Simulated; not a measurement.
System: interstitial (added Li) in ZnS.

Structure:
```
CELL_PARAMETERS angstrom
3.84410 0.00000 0.00000
-1.92200 3.32910 0.00000
0.00000 0.00000 6.30460
ATOMIC_POSITIONS crystal
Zn 0.33333 0.66667 0.00030
Zn 0.66667 0.33333 0.50030
S 0.33333 0.66667 0.37470
S 0.66667 0.33333 0.87470
```

How it was computed, with an electronic-structure code: charge states of a point defect in a periodic supercell, each relaxed, energies over the elements' standard states with the Fermi level at the host's valence band top, point-charge and potential alignment terms added, no band filling term, levels over that top; plane waves with PAW datasets; energies extrapolated to zero smearing. Level: PBE, allowed.

host atoms in supercell 48; wave cutoff 420 eV; k mesh 2×2×2; occupations Gaussian; smearing width 0.01 eV; k shift (0.5, 0.5, 0.5) (mesh steps); start displacement 0 Å; defect kind interstitial; added element Li; defect place (0, 0, 0.1786) (fraction of the host cell vector); host gap 2.081 eV; static dielectric xx yy zz (9, 9, 9.61).

What does the calculation give for the formation energy of each charge state against the Fermi level?

Of the charges run, +1 is the lowest at every Fermi level in the gap, so no transition level between them lies inside it. Of the charges run, the lowest is +1 at the valence band top, +1 at mid-gap and +1 at the conduction band bottom, 2.08 eV higher. With the Fermi level at mid-gap the formation energy is −0.7 eV against the elements' standard states.

```tsv
charge	formation energy with the Fermi level at the valence band top (eV)
+1	-1.76
0	1.05
```

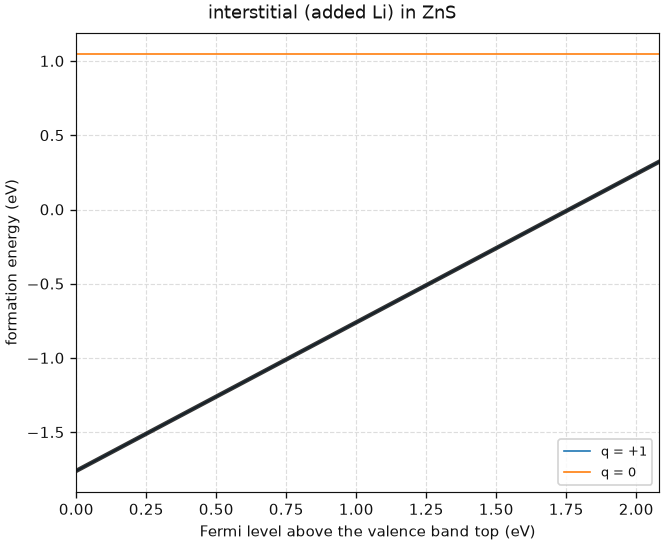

The thick line follows the lowest charge state; the axis spans the host's computed gap.

Limits of the calculation: charged cell in a neutralising background; coarse k mesh; fractional moment from partly filled bands; narrow smearing for a metal; small supercell; symmetry that the supercell leaves at the site kept.

Wall times: PBE single point (48 atoms), 40 s; PBE relaxation (2 runs, 49 atoms), 80 s to 7.9 min each. They ran on 4 threads of Arm Neoverse V1. Launch command: `dft run input.yaml --threads 4 --pin off --max-ram 6144MiB --backend cpu --events-out ev --progress --plain --runs-dir out`. This isn't a like-for-like benchmark. The machines were shared with other jobs. The program was a development build.
